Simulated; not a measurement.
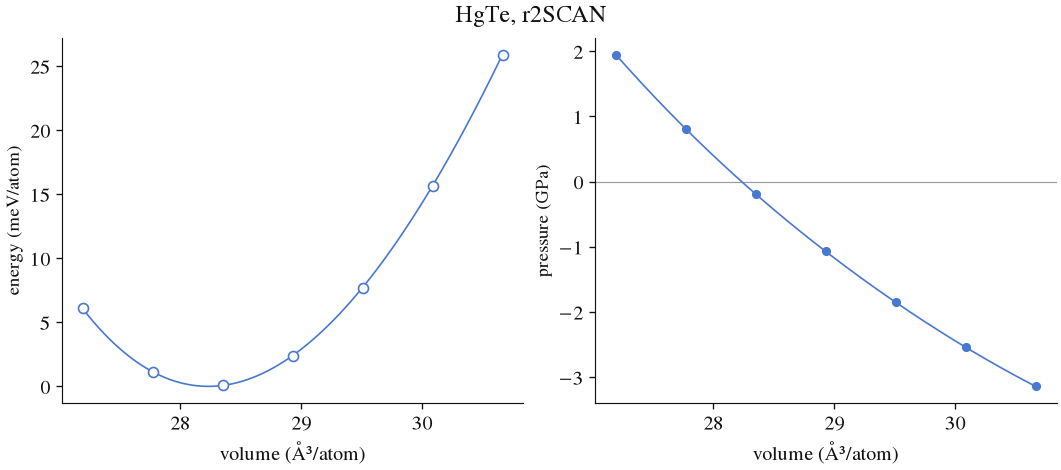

**Figure.** Energy and pressure against volume for HgTe, space group I-4m2 (No. 119).

A third-order Birch–Murnaghan fit gives V0 = 28.23 Å³/atom, B0 = 47.1 GPa and B′ = 5.3. The energy is 6.09 meV/atom at volume 27.19 Å³/atom and 25.90 meV/atom at 30.66 Å³/atom; the lowest computed point is at volume 28.35 Å³/atom (0.07 meV/atom). The pressure falls from 1.95 GPa at volume 27.19 Å³/atom to −3.14 GPa at 30.66 Å³/atom, and changes sign near 28.24 Å³/atom.

Method: all-electron LAPW DFT, no spin polarisation; energies at scaled volumes of the given cell, shape and fractions fixed, counted from the fit's minimum, third-order Birch-Murnaghan fit. Level: r2SCAN.

```
         setting                                   value
          k mesh                                10×10×10
     occupations                             Fermi–Dirac
  smearing width                                 0.05 eV
      potentials  all electron LAPW, scalar relativistic
program settings               basis error eV/atom 0.001
```

Cell as given: a = 4.581 Å, b = 4.581 Å, c = 4.581 Å, α = 96.66°, β = 96.66°, γ = 140.19°; 2 atoms.

Caveats: spin-orbit coupling left out, heavy elements; the atomic fractions, and in a volume scan the shape, are frozen while scaling, which makes layered, chain and framework solids too stiff.

Run time: a run of the r2SCAN equation of state behind this (2 atoms in its input) needed 8 min (wall time) on one thread of Arm Neoverse V2. The host was shared with other jobs. The program was a development build.
